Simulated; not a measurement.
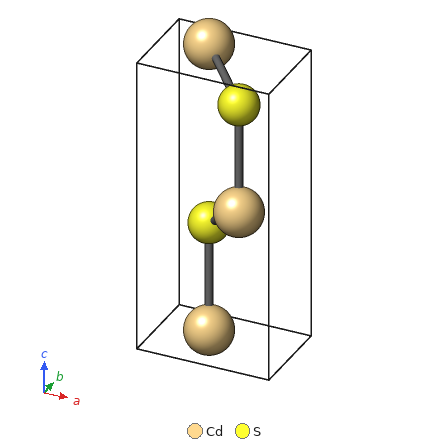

System: CdS, space group P6_3mc (No. 186). The picture shows the cell.

Input file:
```
crystal:
  lattice:
    - [4.15, 0.0, 0.0]
    - [-2.075, 3.5940054257, 0.0]
    - [0.0, 0.0, 6.737]
  atoms:
    - { symbol: Cd, position: [0.6666666667, 0.3333333333, 0.5] }
    - { symbol: Cd, position: [0.3333333333, 0.6666666667, 0.0] }
    - { symbol: S, position: [0.6666666667, 0.3333333333, 0.875] }
    - { symbol: S, position: [0.3333333333, 0.6666666667, 0.375] }
hamiltonian:
  xc: pbe
  pseudopotentials: { kind: paw }
kpoints:
  mp_grid: { grid: [5, 5, 3] }
scf:
  occupations: { method: fixed }
phonons:
  method: dfpt
  dielectric: true
  rigid_motions: translations
```

Command:
```bash
dft run input.yaml --threads 2 --pin off --max-ram 5632MiB --backend cpu --events-out ev --progress --plain --runs-dir out
```

Calculation: Born effective charges by linear response at the zone centre, in units of the proton charge, Cartesian axes of the given cell; plane-wave DFT, no spin polarisation. Level: PBE.

```csv
setting,value
k mesh,5×5×3
occupations,fixed
potentials,built-in PAW
wave cutoff,420 eV
density cutoff,1680 eV
program settings,"xc grid level 2, xc grid task dfpt_response"
```

What does the calculation give for the mean Born effective charge of each atom? The cases: Cd 1; Cd 2; S 1; S 2.

All are equal in size, 2.16 e, and the charges add up to 0.00 e. The diagonal components of each atom differ by at most 0.09 e.

```
atom  mean Born effective charge (e)  Born charge xx (e)  Born charge zz (e)
Cd 1                            2.16               2.134               2.222
Cd 2                            2.16               2.134               2.222
 S 1                           -2.16              -2.134              -2.222
 S 2                           -2.16              -2.134              -2.222
```

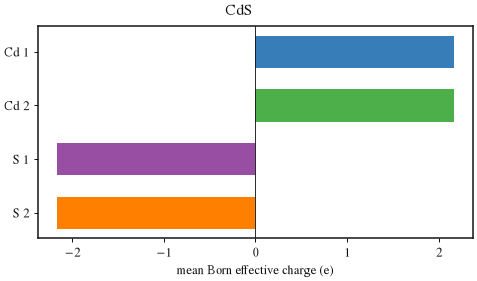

The PBE phonon run behind this took 2.2 min of wall time on 2 threads of Intel Xeon at 2.5 GHz (Skylake/Cascade Lake), with a peak memory of 0.96 GiB. The host was shared, so the time is rough. The program was a development build.
